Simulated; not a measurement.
## Single-point calculation of ZnGe₄₇ (part 1 of 2)

The run: single-point calculation of ZnGe₄₇ (defect cell, 48 atoms in the cell). Method and program: DFT PBE, scalar-relativistic, plane waves, PAW, spin-polarised.

The structure derives from an entry of the Crystallography Open Database. Figures and captions count atoms from 1; the log counts them from 0 in places.

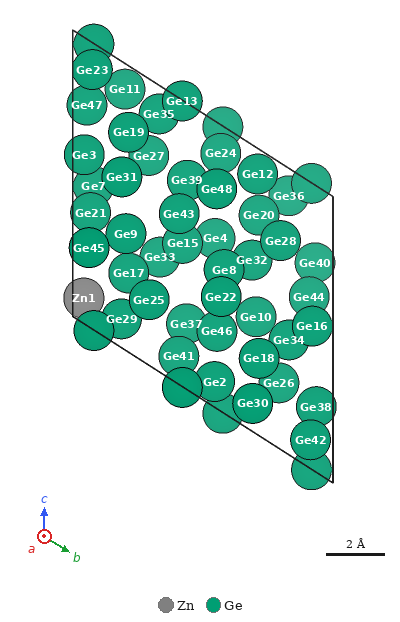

Figure 1. The structure as given in the input (spheres-only view of the cell of the calculation, along the a axis; atoms are numbered from 1 in the order of the input). An atom can appear more than once, as a periodic image.

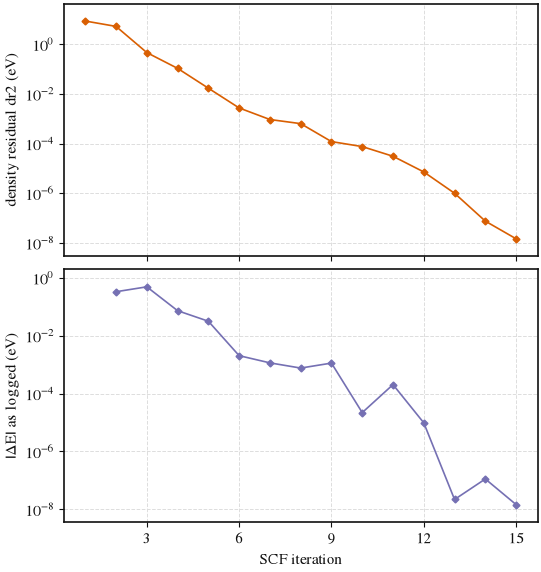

Figure 2. Convergence of the self-consistent field: density residual dr2 and size of the energy change against the SCF iteration. The residual falls at every step.

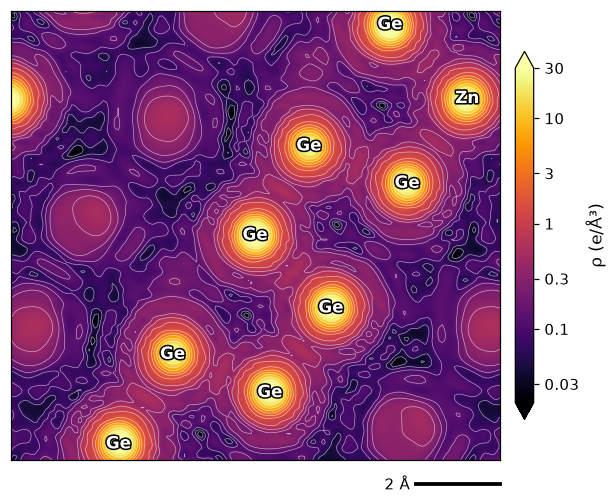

Figure 3. Valence charge density (pseudo) on the (010) plane of the calculation cell. The section cuts through Zn and Ge sites. Zn–Ge (2.48 Å): the density is about 0.51 e/Å³ at the midpoint, with its minimum of 0.32 e/Å³ about 1.0 Å from Zn. Ge–Ge (2.49 Å): ρ is about 0.6 e/Å³ halfway, with its minimum of 0.37 e/Å³ about 1.5 Å from Ge. Ge–Ge (2.49 Å): the density is about 0.6 e/Å³ at the midpoint, with its minimum of 0.37 e/Å³ about 1.5 Å from Ge. Zn–Ge (2.54 Å): ρ at the midpoint is about 0.45 e/Å³, with its minimum of 0.3 e/Å³ about 1.0 Å from Zn. Away from the nuclei the density in this plane falls to 0.02 e/Å³ at its lowest. The fields are those of the smooth PAW valence density.

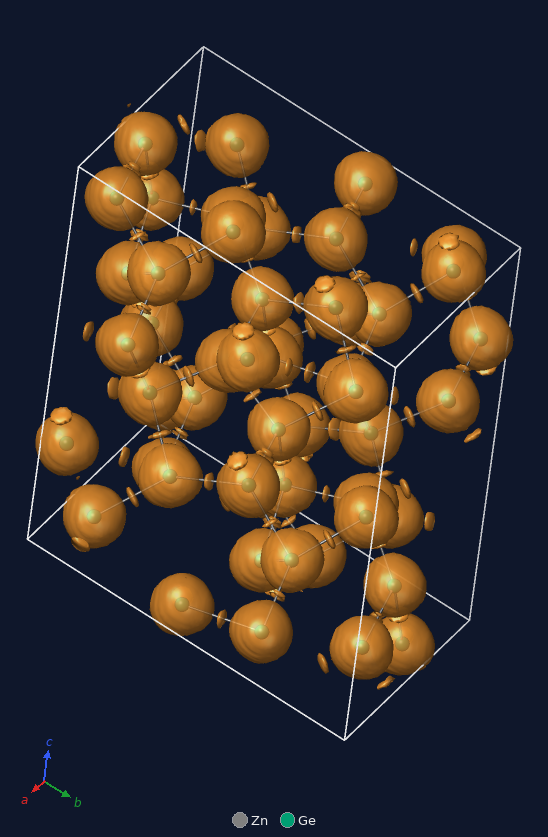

Figure 4. Isosurface of the valence electron density at 0.5 e/Å³ (orange), seen slightly off an axis. Sticks mark near contacts. The outline is the calculation cell. At this value the density breaks into separate islands; it holds about 80 % of the electrons treated as valence (semicore included). It is pinched off along the Zn–Ge (2.46 Å), Ge–Ge (2.47 Å), Ge–Ge (2.52 Å) and Zn–Ge (2.54 Å) contacts. On the grid the lowest density along these lines, outside the cores, is 0.33 e/Å³ (Zn–Ge, 2.46 Å), 0.37 e/Å³ (Ge–Ge, 2.47 Å), 0.35 e/Å³ (Ge–Ge, 2.52 Å) and 0.3 e/Å³ (Zn–Ge, 2.54 Å).

These pictures come from the run below.

Input
```yaml
crystal:
  lattice:
    - [-5.93, 5.93, 6.98]
    - [5.93, -5.93, 6.98]
    - [5.93, 5.93, -6.98]
  atoms:
    - { symbol: Zn, position: [0.04396294, 0.0421355197, 0.0888064949], spin: 0.2 }
    - { symbol: Ge, position: [0.5449485828, 0.5449440011, 0.0896545741] }
    - { symbol: Ge, position: [0.5449146633, 0.0437819595, 0.5904339381] }
    - { symbol: Ge, position: [0.0455810866, 0.546588497, 0.5901841379] }
    - { symbol: Ge, position: [0.6705343108, 0.080840377, -0.0017634984] }
    - { symbol: Ge, position: [0.1681848571, 0.5767453029, -0.0026811609] }
    - { symbol: Ge, position: [0.1698974334, 0.0791169212, 0.5004063575] }
    - { symbol: Ge, position: [0.6715418067, 0.5813638732, 0.5018823415] }
    - { symbol: Ge, position: [0.7039805607, 0.2040972899, 0.408103433] }
    - { symbol: Ge, position: [0.2043166301, 0.7044090465, 0.4085446634] }
    - { symbol: Ge, position: [0.2036686093, 0.2003906091, 0.9105089469] }
    - { symbol: Ge, position: [0.7068625783, 0.7103245258, 0.9103597978] }
    - { symbol: Ge, position: [0.8291211959, 0.4208439021, -0.002904601] }
    - { symbol: Ge, position: [0.3278122302, 0.9175612569, -0.0019532201] }
    - { symbol: Ge, position: [0.3305039802, 0.4214483746, 0.5002973736] }
    - { symbol: Ge, position: [0.8303455979, 0.92066259, 0.5015247266] }
    - { symbol: Ge, position: [0.318832298, 0.2146532514, 0.2766921482], spin: 0.2 }
    - { symbol: Ge, position: [0.8133080917, 0.7162243396, 0.2701478211] }
    - { symbol: Ge, position: [0.8109246576, 0.2139975009, 0.7675928512] }
    - { symbol: Ge, position: [0.3146975126, 0.7157607644, 0.7697279368] }
    - { symbol: Ge, position: [0.339535055, 0.0679658127, 0.4026074069] }
    - { symbol: Ge, position: [0.8399661656, 0.5704130658, 0.4012351823] }
    - { symbol: Ge, position: [0.8454640586, 0.0749333032, 0.9058713653], spin: 0.2 }
    - { symbol: Ge, position: [0.3392474176, 0.5687299855, 0.9001793173] }
    - { symbol: Ge, position: [0.6967478382, 0.2935112581, 0.22943529] }
    - { symbol: Ge, position: [0.1954563445, 0.7922983294, 0.2287702973] }
    - { symbol: Ge, position: [0.1953355897, 0.2917983853, 0.7317927815] }
    - { symbol: Ge, position: [0.6955350586, 0.7984788081, 0.729061754] }
    - { symbol: Ge, position: [0.4191306988, 0.1869128322, 0.1006270691] }
    - { symbol: Ge, position: [0.9187461521, 0.6912947404, 0.0983223281] }
    - { symbol: Ge, position: [0.9180738203, 0.1883448146, 0.5970016355] }
    - { symbol: Ge, position: [0.4183536315, 0.6889300894, 0.5973594018] }
    - { symbol: Ge, position: [0.0630560223, 0.3348443734, 0.4022715075] }
    - { symbol: Ge, position: [0.5613442102, 0.8310200202, 0.4012517639] }
    - { symbol: Ge, position: [0.5610104998, 0.3315972968, 0.9001250293] }
    - { symbol: Ge, position: [0.0603150888, 0.8302563077, 0.9041622746], spin: 0.2 }
    - { symbol: Ge, position: [0.0333191958, 0.4367490022, 0.2285839931] }
    - { symbol: Ge, position: [0.5325790741, 0.9360204077, 0.2293463036] }
    - { symbol: Ge, position: [0.5364848354, 0.4400717281, 0.7316997065] }
    - { symbol: Ge, position: [0.0335892093, 0.9311059016, 0.7288198788] }
    - { symbol: Ge, position: [0.1798107205, 0.4073948749, 0.0984171595] }
    - { symbol: Ge, position: [0.6813885122, 0.9138362386, 0.1005663343] }
    - { symbol: Ge, position: [0.6787937595, 0.4088232992, 0.5968731947] }
    - { symbol: Ge, position: [0.1791825111, 0.9086971235, 0.597378853] }
    - { symbol: Ge, position: [0.9576938908, 0.0624520637, 0.2771000251], spin: 0.2 }
    - { symbol: Ge, position: [0.4571573235, 0.5541172852, 0.2702432804] }
    - { symbol: Ge, position: [0.4552325952, 0.0541823285, 0.7698584424] }
    - { symbol: Ge, position: [0.95663593, 0.5532547225, 0.7672358796] }
magnetization:
  spin_polarized: true
basis:
  ecutwfc: 420
  fft_grid_basis: typed
kpoints:
  mp_grid: { grid: [2, 2, 2] }
hamiltonian:
  xc: pbe
  pseudopotentials: { kind: paw }
scf:
  occupations: { method: gaussian, width: 0.05 }
output:
  forces: true
  stress: false
  eigenvalues: true
  bader: true
  write_density: true
  volumetric_format: npy
  populations: true
```

Launched with:
```bash
dft run input.yaml --threads 8 --pin off --max-ram 16384MiB --backend cpu --events-out ev --progress --plain --runs-dir out
```

The program's output
```
Engine: dft, x86_64-unknown-linux-gnu
Pseudopotentials: kind: paw
Pseudopotential: Zn, paw, valence charge 12, recommended cutoff 420 eV (normal), Zn.paw
Pseudopotential: Ge, paw, valence charge 14, recommended cutoff 420 eV (normal), Ge.paw
Functional definition: PBE
  parameter kappa = 0.804
  parameter beta = 0.06672455060314922
  exchange = pbe_x(kappa = kappa, mu = beta*pi^2/3)
  correlation = pbe_c(beta = beta)
Crystal: 48 atoms, lattice volume = 981.804 Å³
Basis set: ecut = 420 eV, 19211 PW (Γ), exchange–correlation on 150×150×150 points (8 copies of the dense FFT grid, shifted against one another)
Bands: 403, of which v1, the nominal top of the filled ones, is band 335 counted from 1 (334 counted from 0)
Symmetry: 1 space group operations
Space group: P1 (ITA 1), of the structure as read, at distance tolerance 9.9e-5 Å
Magnetic group: BNS 1.1 (UNI 1), of the structure as read, at distance tolerance 9.9e-5 Å
k-points: 8
Non-local potential: Zn, projectors of the file, l = 0: 2, l = 1: 2, l = 2: 3, l = 3: 1
Non-local potential: Ge, projectors of the file, l = 0: 2, l = 1: 2, l = 2: 3, l = 3: 1
PAW form: soft (Blöchl's): semilocal exchange-correlation on the pseudo side does not see the compensation charge
PAW one-centre angular grid: Zn, 590 points (default); XC on 64 Gauss nodes
PAW one-centre angular grid: Ge, 590 points (default); XC on 64 Gauss nodes
Initial density: superposition of atomic densities (chi_scale 0.1, normalization cell)
Starting moments: Σ|m| = 1 μB on 5 of 48 sites
Initial wavefunctions: pseudopotential atomic-orbital guess
Functional: x = pbe(κ = 0.804, μ = 0.2195149727645171), c = pbe(β = 0.06672455060314922)
iter 1 solved again at ethr=1.29e-3 eV; its pass at ethr=3.10e-3 eV (dr2=8.62e0 eV) is discarded
SCF iter   1: F=—  HF=-205175.757449 eV  |F-HF|=—  |Δ(HF+E_count)|=         —  Δρ=1.77e-2 (↑1.77e-2 ↓1.66e-2)  dr2=8.63e0  dr2_m=3.78e-1  M=0.098 μB ∫|m|=0.143 μB  β_m=0.30  ethr=1.29e-3  ⟨swp⟩=1.1  Hψ=30450  notcnv=0
preconditioner: auto → Kerker (q_TF=auto, 2.560 Å⁻¹)  [metal: Δε(μ)=0.031 eV  Ē_g=21.907 eV  σ=0.050 eV  W_gap=0.34  n_scr=288 (ndim 8)  ℏωp=30.7 eV  f_vac=0.000  D(μ)=6.01/eV (n_scr^D=14)]
spin=Collinear: Kerker preconditioning applied to the charge; magnetization (m = ρ↑ − ρ↓) channel mixes plain (no charge-response kernel on spin).
SCF iter   2: F=—  HF=-205175.427094 eV  |F-HF|=—  |Δ(HF+E_count)|=   3.30e-1  Δρ=1.32e-2 (↑1.32e-2 ↓1.30e-2)  dr2=5.24e0  dr2_m=1.90e-1  M=0.081 μB ∫|m|=0.117 μB  β_m=0.30  ethr=1.29e-3  ⟨swp⟩=2.0  Hψ=8500  notcnv=0
SCF iter   3: F=—  HF=-205174.939339 eV  |F-HF|=—  |Δ(HF+E_count)|=   4.88e-1  Δρ=4.73e-3 (↑3.99e-3 ↓4.73e-3)  dr2=4.62e-1  dr2_m=9.55e-2  M=0.069 μB ∫|m|=0.095 μB  β_m=0.30  ethr=7.82e-4  ⟨swp⟩=2.0  Hψ=7551  notcnv=0  defer=956
SCF iter   4: F=—  HF=-205174.866291 eV  |F-HF|=—  |Δ(HF+E_count)|=   7.30e-2  Δρ=2.99e-3 (↑2.61e-3 ↓2.99e-3)  dr2=1.07e-1  dr2_m=4.78e-2  M=0.055 μB ∫|m|=0.077 μB  β_m=0.30  ethr=6.90e-5  ⟨swp⟩=2.0  Hψ=7142  notcnv=0  defer=956
SCF iter   5: F=—  HF=-205174.897842 eV  |F-HF|=—  |Δ(HF+E_count)|=   3.16e-2  Δρ=1.76e-3 (↑1.76e-3 ↓1.74e-3)  dr2=1.70e-2  dr2_m=2.40e-2  M=0.043 μB ∫|m|=0.062 μB  β_m=0.30  ethr=1.60e-5  ⟨swp⟩=2.3  Hψ=11470  notcnv=0  defer=956
SCF iter   6: F=—  HF=-205174.895804 eV  |F-HF|=—  |Δ(HF+E_count)|=   2.04e-3  Δρ=1.19e-3 (↑1.19e-3 ↓1.19e-3)  dr2=2.72e-3  dr2_m=1.20e-2  M=0.034 μB ∫|m|=0.051 μB  β_m=0.30  ethr=2.54e-6  ⟨swp⟩=3.0  Hψ=12387  notcnv=0  defer=956
SCF iter   7: F=—  HF=-205174.896952 eV  |F-HF|=—  |Δ(HF+E_count)|=   1.15e-3  Δρ=8.49e-4 (↑8.49e-4 ↓8.42e-4)  dr2=9.30e-4  dr2_m=6.03e-3  M=0.028 μB ∫|m|=0.042 μB  β_m=0.30  ethr=4.06e-7  ⟨swp⟩=2.0  Hψ=11087  notcnv=0  defer=956
Mixer restart at iter 7: flushing history
spin-set hold released at iteration 7 (site moments contracting): the magnetisation degrees of freedom join the quasi-Newton model from the next iteration; the mixer history was flushed
SCF iter   8: F=—  HF=-205174.897712 eV  |F-HF|=—  |Δ(HF+E_count)|=   7.61e-4  Δρ=6.21e-4 (↑6.21e-4 ↓5.82e-4)  dr2=6.35e-4  dr2_m=3.03e-3  M=0.023 μB ∫|m|=0.035 μB  β_m=0.65  ethr=1.39e-7  ⟨swp⟩=2.8  Hψ=11107  notcnv=0  defer=956
SCF iter   9: F=—  HF=-205174.898842 eV  |F-HF|=—  |Δ(HF+E_count)|=   1.13e-3  Δρ=4.84e-5 (↑4.84e-5 ↓4.55e-5)  dr2=1.20e-4  dr2_m=4.21e-6  M=0.008 μB ∫|m|=0.013 μB  β_m=0.61  ethr=9.48e-8  ⟨swp⟩=2.0  Hψ=7208  notcnv=0  defer=956
SCF iter  10: F=—  HF=-205174.898820 eV  |F-HF|=—  |Δ(HF+E_count)|=   2.20e-5  Δρ=3.68e-5 (↑3.55e-5 ↓3.68e-5)  dr2=7.56e-5  dr2_m=1.90e-6  M=0.006 μB ∫|m|=0.009 μB  β_m=0.81  ethr=1.79e-8  ⟨swp⟩=2.0  Hψ=10852  notcnv=0  defer=956
SCF iter  11: F=—  HF=-205174.899025 eV  |F-HF|=—  |Δ(HF+E_count)|=   2.04e-4  Δρ=3.07e-5 (↑3.07e-5 ↓3.01e-5)  dr2=3.08e-5  dr2_m=2.47e-7  M=0.002 μB ∫|m|=0.004 μB  β_m=0.64  ethr=1.13e-8  ⟨swp⟩=2.0  Hψ=6960  notcnv=0  defer=956
SCF iter  12: F=—  HF=-205174.899015 eV  |F-HF|=—  |Δ(HF+E_count)|=   9.75e-6  Δρ=8.85e-6 (↑8.85e-6 ↓8.69e-6)  dr2=7.19e-6  dr2_m=6.10e-8  M=0.001 μB ∫|m|=0.002 μB  β_m=0.82  ethr=4.59e-9  ⟨swp⟩=2.0  Hψ=6840  notcnv=0  defer=956
SCF iter  13: F=—  HF=-205174.899015 eV  |F-HF|=—  |Δ(HF+E_count)|=   2.19e-8  Δρ=3.41e-6 (↑3.41e-6 ↓3.29e-6)  dr2=9.96e-7  dr2_m=1.93e-9  M=0.000 μB ∫|m|=0.000 μB  β_m=0.91  ethr=1.07e-9  ⟨swp⟩=2.0  Hψ=7100  notcnv=0  defer=956
SCF iter  14: F=—  HF=-205174.899015 eV  |F-HF|=—  |Δ(HF+E_count)|=   1.12e-7  Δρ=1.13e-6 (↑1.08e-6 ↓1.13e-6)  dr2=7.51e-8  dr2_m=1.43e-9  M=-0.000 μB ∫|m|=0.000 μB  β_m=0.95  ethr=1.49e-11  ⟨swp⟩=7.1  Hψ=28439  notcnv=0
SCF iter  15: F=-205174.899015 eV  HF=-205174.899015 eV  |F-HF|=1.50e-8  |Δ(HF+E_count)|=   1.46e-8  Δρ=4.05e-7 (↑3.89e-7 ↓4.05e-7)  dr2=1.46e-8  dr2_m=3.85e-10  M=-0.000 μB ∫|m|=0.000 μB  ethr=1.12e-11  ⟨swp⟩=3.0  Hψ=13669  notcnv=0
SCF 1 converged in 15 iterations: F = -205174.899015 eV  dr2 = 1.46e-8
  greatest PAW one-centre occupation: 0.998 electrons in one spin orbital (limit 2), on the Ge atom at site 27 (counted from 0), in its partial waves of l = 2
WARN: the starting moments were not kept: the SCF closed with an absolute magnetisation of 1.4e-4 μB, where they sum to 1 μB in size (5 sites). That is at most 0.1 of that sum. Measured as dr2_m measures the in/out step, that magnetisation stands 3.6e-10 eV from none, at or under the dr2_threshold of 1.0e-7 eV: it is no larger than a step whose dr2_m would equal this threshold. The system may hold no moment; this SCF shows only that its start led to no more than that. To try another start: raise the starting moments (crystal.atoms[].spin, magnetization.per_species, magnetization.initial_magnetization, or on a non-collinear deck that types none of these the spinor_matrix: blocks that start its atoms; where the total moment is fixed, keep their sum and leave initial_magnetization as it is; typed ones take the place of any that the run laid by itself, positive ones on a crystal's lanthanoids without a Hubbard term where scf.initial_density.shell_occupations: [] is typed) or, if the notice of its spin-set hold's release reads "site moments contracting" or "site moments show no strong build", lengthen the hold (scf.mixing.spin_hold: { on: { confirm: 4 } }). Each may lead to a state that holds a moment. A second SCF, from the converged charge density, with the starting moments and any scf.initial_density.shell_occupations laid on it anew, would have followed, and was not run: the deck does not ask for one (magnetization.retry_lost_moments is false, the default). To let it run, set magnetization.retry_lost_moments: true and run the deck again, where that key's refused combinations let it; where memory then withholds it, that run's warning says so.
SCF converged after 15 iterations
Magnetization: -0.0001 μB (335.0000 up, 335.0000 down)
Absolute magnetization: 0.0001 μB (∫|ρ↑−ρ↓|, with the PAW one-centre terms)
Spin contamination: 0.0000 ħ² per cell (⟨S²⟩ above its minimum at these occupations)
Per-site moments (μB) at R_I (Å): [(-4.2520758700837125e-6, 1.0160408723570094), (2.2205905619163256e-7, 1.0292613773477362), (1.095746502753425e-7, 1.0206855583982386), (1.2961818348876318e-7, 1.0208134793722174), (2.8006005154851996e-7, 1.0254531554396418), (-7.119604132377592e-7, 1.0280777254203042), (2.772143940671984e-7, 1.0247485298899703), (-2.0619637619077794e-7, 1.0278307318197952), (1.0917102772819119e-7, 1.0284771233775956), (2.5209070579147694e-8, 1.0266651367302104), (-5.109239458818477e-8, 1.029830470719965), (-1.0615601829448767e-8, 1.0300914723568086), (-7.258431830435317e-7, 1.0278032046167578), (3.1227154385421585e-7, 1.0253686368203596), (3.1732517623021516e-7, 1.0245871082599007), (-2.1126745990527735e-7, 1.0279820911907298), (-9.516834702426296e-6, 1.0252216433521877), (-1.3525051383870064e-7, 1.0292613773477362), (-2.553337603392225e-6, 1.0206855583982386), (-5.796391884161913e-7, 1.0253686368203596), (-1.1596404079519455e-7, 1.0247485298899703), (-4.792237459916507e-8, 1.0284184854953837), (-4.162517645507365e-6, 1.0213511401052588), (-2.3271993629887824e-7, 1.0285461320192055), (-8.073345020373966e-7, 1.027722724878329), (-2.5800145704630263e-7, 1.0266651367302104), (-3.3970830906463573e-7, 1.0298804422939858), (5.921712093528902e-7, 1.03156838718386), (1.2784039672609826e-7, 1.0283171095920938), (-2.1643558687564323e-7, 1.0300914723568086), (3.0660023213549875e-7, 1.0279820911907298), (1.1691927924545961e-7, 1.0256046114148247), (-1.507709832814294e-7, 1.0245871082599007), (-7.054227677597238e-8, 1.028269307869563), (-2.241524575732407e-7, 1.0283298586707281), (-4.0930731236676354e-6, 1.0160408723570094), (-2.4737356299327327e-7, 1.0267350831225797), (-8.135416649164312e-7, 1.027693826228019), (-2.9259943414430707e-7, 1.0301752433181475), (5.848196593625989e-7, 1.031140760587391), (-1.8147895314208183e-7, 1.029830470719965), (1.2357462991468382e-7, 1.0284686625064596), (3.3933459209689754e-7, 1.0278307318197952), (8.480402739870979e-8, 1.02531751865926), (-9.66107731399448e-6, 1.024822064838474), (-1.1319103059794973e-7, 1.0294578533509773), (-5.733580563357487e-7, 1.0254531554396418), (-2.4616848422331466e-6, 1.0208134793722174)]
Free energy (F): -205174.899015 eV
Harris-Foulkes:  -205174.899015 eV  (|F-HF|=1.50e-8)
Internal energy: -205174.889746 eV  (E = F + TS)
E sigma→0 (E₀):  -205174.894380 eV
Entropy (-TS):   -0.009269 eV (-0.193 meV/atom)
Fermi energy:    9.306682 eV
--- Per-component energies (eV) ---
  E_band       = -6166.882752
  E_kinetic    = 5358.942515
  E_local      = -110299.990348  (includes V_loc(G=0)·N_el)
  E_nonlocal   = 20242.190743
  E_hartree    = 48322.211032
  E_xc         = -3691.619264
  E_vxc        = -3091.327400  (∫ρ·V_xc dr)
  E_paw        = -96716.377096  (= ΣΔE_a)
  E_vpaw       = -15021.138401  (= ΣTr[D̂ρ^β])
  E_aug_tail   = 0.014075  (compensation charges beyond the density's cutoff)
  E_ewald      = -68390.261402
  E_smearing   = -0.009269  (= −TS)
  E_closure    = 0.000000  (closes the sum)
  Σ components = -205174.899015   (vs F -205174.899015, Δ=0.00e0)
```

Timing: the run behind this (48 atoms in its input) needed 3.8 min on 8 threads of Intel Xeon Platinum 8259CL (Skylake/Cascade Lake), with a peak memory of 14 GiB. The host was shared, so the time is rough. The program was a development build.
